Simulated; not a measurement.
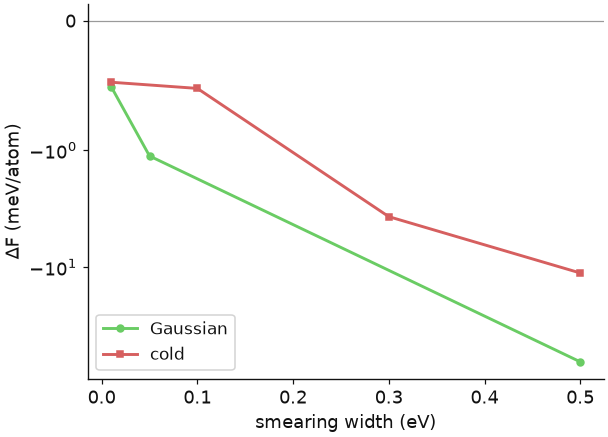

Free energy against smearing width for several smearing schemes.
The run: FePt₃ (Pm-3m, 4 atoms in the cell), by DFT PBE, scalar-relativistic, plane waves, PAW; cutoff 420 eV, 12×12×12 k-mesh, collinear spins.
ΔF is counted from the tetrahedron result.

**How far does each scheme shift the free energy at its largest width?**

Gaussian smearing: −65 meV/atom at 0.5 eV. Cold smearing: −11 meV/atom at 0.5 eV. Plain smearing lowers the free energy by a term of second order in the width; Methfessel–Paxton and cold smearing are built to cancel that term.

Timing: 8 timed runs behind this (PBE single point; inputs of 4 atoms) took 12 to 19 s of wall time each (median 14 s), on one thread of AMD EPYC 9R45 (Zen 5). The hosts were shared with other jobs. The program was a development build.
